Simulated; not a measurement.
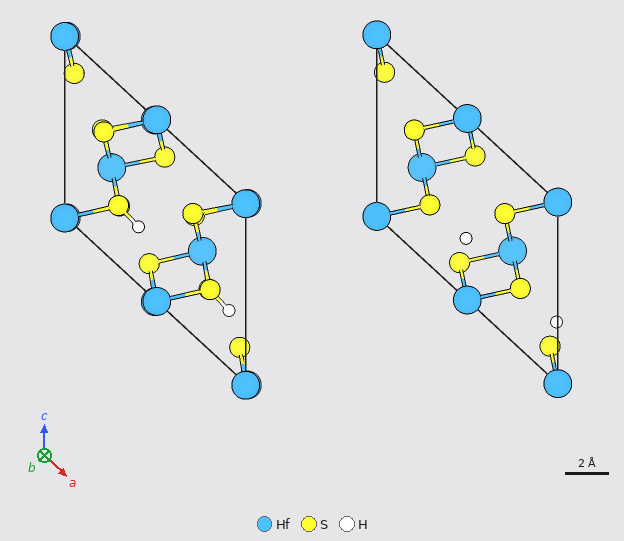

Two geometries of a defect cell of composition Hf$_{4}$HS$_{8}$, drawn at one scale. One is the start of a relaxation, the other its converged end. A ball-and-stick model of the larger cell on standard axes (2 times the calculation's cell), seen along the b axis.

Level of theory: DFT PBE+D3(BJ), scalar-relativistic, plane waves, PAW. Set-up: plane-wave cutoff 420 eV; k-point mesh 3 × 3 × 3; occupations gaussian; smearing width 0.02 eV; collinear spin; atoms relaxed in a fixed cell; force threshold 0.02 eV/Å; at most 60 steps.

Q: Which geometry has the lower energy?

A: The left one is the relaxed one. Case: H interstitial, charge +0, atoms relaxed. After 8 geometry steps the energy has fallen by 1.400 eV per cell of the calculation. The largest force component goes from 0.73 to 0.0068 eV/Å. The largest move is that of the H atom, 0.91 Å roughly along −a. By element the largest moves are H 0.91 Å, S 0.11 Å, Hf 0.11 Å. The cell doesn't change. Some distances before and after: H–S 2.311 → 1.367 Å, Hf–Hf 3.606 → 3.474 Å, Hf–S 2.541 → 2.598 Å, Hf–S 2.541 → 2.517 Å. New near contacts form, among them: H–S (2.31 → 1.37 Å). Bond angles that change, for instance: Hf–S–Hf 90.4° → 94.9°, Hf–S–Hf 90.4° → 94.2°, S–Hf–S 180.0° → 176.3°.

Limits of the set-up: the periodic images lie only 6.8 Å apart, so the values are limited by the cell's size.

Cost: the PBE+D3(BJ) relaxation behind this (13 atoms in its input) took 4.7 min of wall time on 4 threads of AMD EPYC 7B13 (Zen 3), with a peak memory of 1.2 GiB. The command was `dft run input.yaml --threads 4 --pin off --max-ram 10240MiB --backend cpu --events-out ev --progress --plain --runs-dir out`. The host was shared, and the program was a development build.
